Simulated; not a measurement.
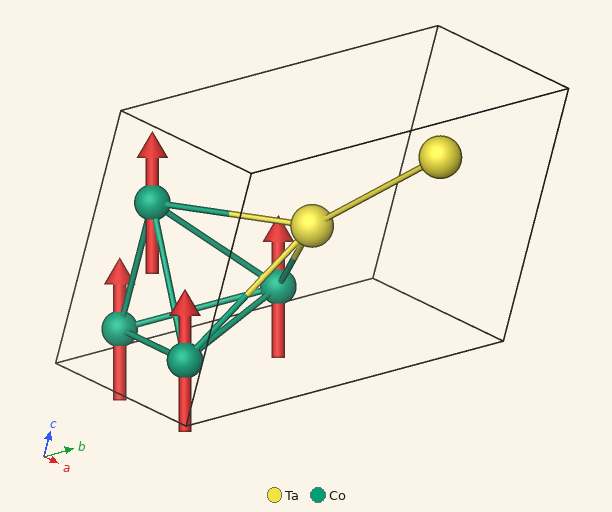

Structure drawing (ball-and-stick), viewed slightly off an axis. Lines trace the edges of the simulation cell. Arrows are the site magnetic moments above 0.25 μB; longer means larger, and red and blue are up and down (without spin-orbit coupling the axis itself is arbitrary).

This is the state reached for TaCo2. Run with DFT PBE, scalar-relativistic, plane waves, PAW and these settings: plane waves up to 420 eV, the zone sampled with 10×10×10 points, Gaussian smearing of 0.1 eV, collinear spins.

> Classify the order and state the moments.

Ferromagnetic (within this cell). Site moments: 4 Co +0.4 μB. The net spin moment of the whole cell is 1.3 μB.

The initial geometry was a structure as deposited in the Crystallography Open Database. It is drawn as it came out of a relaxation with the program, DFT PBE, scalar-relativistic, plane waves, PAW.

Timing: the PBE cell relaxation behind this (6 atoms in its input) took 2.3 min of wall time on one thread of Arm Neoverse V2, with a peak memory of 0.6 GiB. The host was shared, and the program was a development build.
